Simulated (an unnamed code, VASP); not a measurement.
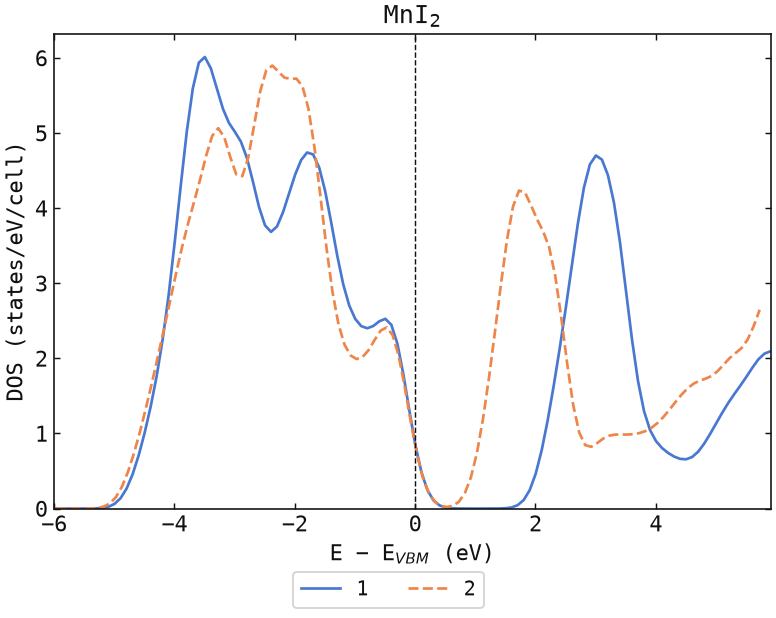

Total densities of states of CdI2-type MnI2, space group P-3m1, 3 atoms in the cell (a = 4.160 Å, c = 6.820 Å (hexagonal axes)), by two methods on the same cell. The DOS curves are built from the levels of the k mesh with Gaussians 0.55 eV wide, which also blur the band edges; ripples of that width can come from the mesh. Each is counted from its own valence-band top.

Which curve is which? The methods: r2SCAN (VASP), PBEsol (unnamed code).

1 is r2SCAN (VASP); 2 is PBEsol (unnamed code). r2SCAN (VASP) gives a gap of 2.13 eV and PBEsol (unnamed code) gives a gap of 1.12 eV.

Settings. r2SCAN (VASP): VASP PAW PBE potentials, release 64 (I, Mn_pv), collinear spin, ferromagnetic start, no spin-orbit coupling, 9×9×5 k mesh, 900 eV cutoff, Gaussian smearing of 0.02 eV (VASP 6.6.1). PBEsol (unnamed code): unnamed-code PAW, collinear spin, ferromagnetic start, no spin-orbit coupling, 7×7×4 k mesh, 420 eV cutoff, Fermi-Dirac smearing of 0.05 eV (unnamed code).

Gaps are the smallest over all k points computed. The two runs differ in program as well. The run ends ferromagnetic, with 5.00 μB a cell. The cell's inner coordinates are idealised or old. Spin-orbit coupling is left out, which matters for I. The magnetic state is the one that this start led to; another may lie lower. The PAW data sets were made with another functional. LDA, GGA and most meta-GGA functionals understate gaps. PBEsol (unnamed code): odd divisions of the mesh miss points on the zone boundary, where band edges often lie, so the gap on the mesh can be too wide. An odd mesh through Γ misses points on the zone boundary, where band edges often lie.

Cost of the runs:

|  | VASP | unnamed code |
| --- | --- | --- |
| wall time | not given | 13 s |
| run on | 1 core | 1 thread |
| processor | Intel Xeon Platinum 8488C (Sapphire Rapids) | Intel Xeon at 2.3 GHz |
| launch command | `mpirun -np 1 vasp_std > vasp.out` | `dft run input.yaml --threads 1 --pin off --max-ram 3584MiB --backend cpu --events-out ev --progress --plain --runs-dir out` |

Each run was timed once on a host shared with other jobs, which can slow it. A time includes anything else that the run computed. The unnamed code was a development build.
